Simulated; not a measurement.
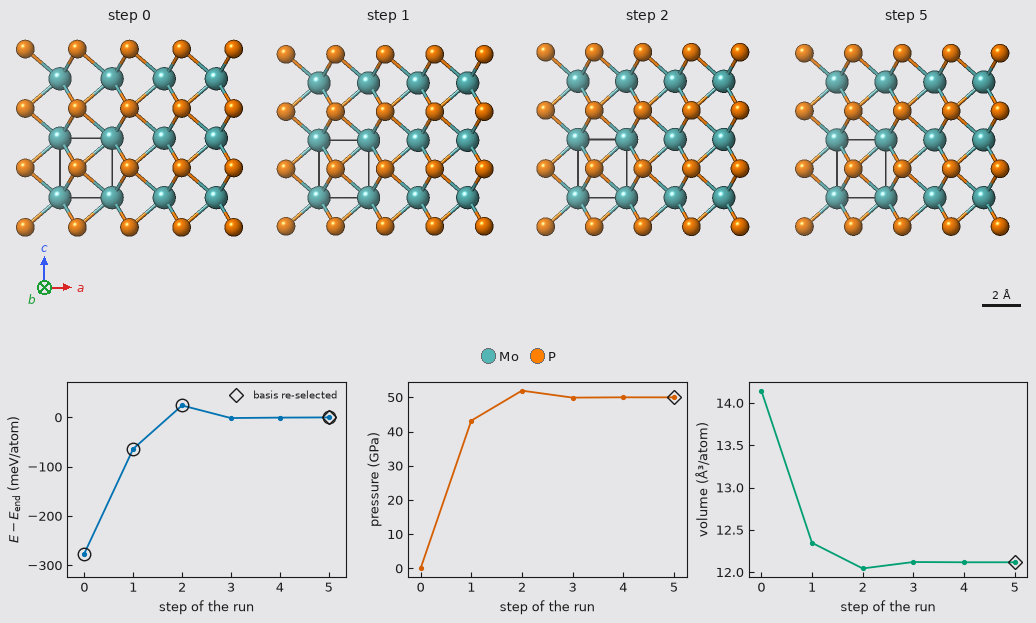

Frames of a relaxation of a crystal of MoP (set up in P-6m2), marked on the history of the run. A ball-and-stick model of the cell of the calculation, repeated 3 × 1 × 2 with one cell outlined, seen along the b axis.

Case: relaxed at 50 GPa.

Computed with DFT PBEsol, scalar-relativistic, plane waves, PAW. (plane-wave cutoff 420 eV; k-point mesh 18 × 18 × 14; occupations fermi dirac; smearing width 0.15 eV; target pressure 50 GPa; no spin polarisation; cell and atoms relaxed; force threshold 0.001 eV/Å; at most 60 steps)

Q: Describe the path.

A: No atom moves by more than 0.005 Å relative to the cell. The drawn cell changes as follows: a = b 3.209 → 3.013 Å (−6.1 %), c 3.172 → 3.083 Å (−2.8 %); the volume changes by −14.3 %. Some distances before and after: Mo–Mo 3.209 → 3.013 Å, Mo–P 2.439 → 2.324 Å. The space group stays P-6m2 (No. 187). Over 4 accepted moves (5 points after the start) the energy rises by 276 meV per atom. With the target pressure of 50 GPa, the enthalpy E + pV changes by −357 meV per atom. All forces vanish by symmetry, so only the cell relaxes. Pressure: 0.00 GPa at the start and 49.99 GPa at the end. At 1 point the geometry stayed and the basis and grid were re-selected for the new cell (energy shift of 0.4 meV per atom at most each time). From step 0 to 1: volume −12.7 %, energy +212 meV per atom. From step 1 to 2: volume −2.5 %, energy +88.1 meV per atom. From step 2 to 5: volume +0.6 %, energy −24.3 meV per atom.

```tsv
step	E − E(0), meV/atom	pressure, GPa	volume, Å³/atom	note
0	0.00	0.00	14.146	
1	212.46	43.17	12.348	
2	300.51	51.95	12.045	
3	274.96	49.91	12.120	
4	275.86	50.00	12.118	
5	276.26	49.99	12.118	same geometry, new basis
```

Cost: the PBEsol cell relaxation behind this (2 atoms in its input) needed 67 s of wall time on one thread of Intel Xeon Platinum 8259CL (Skylake/Cascade Lake), with a peak memory of 0.51 GiB. Launch command: `dft run input.yaml --threads 1 --pin off --max-ram 3072MiB --backend cpu --events-out ev --progress --plain --runs-dir out`. The host was shared, so the time is rough. The program was a development build.
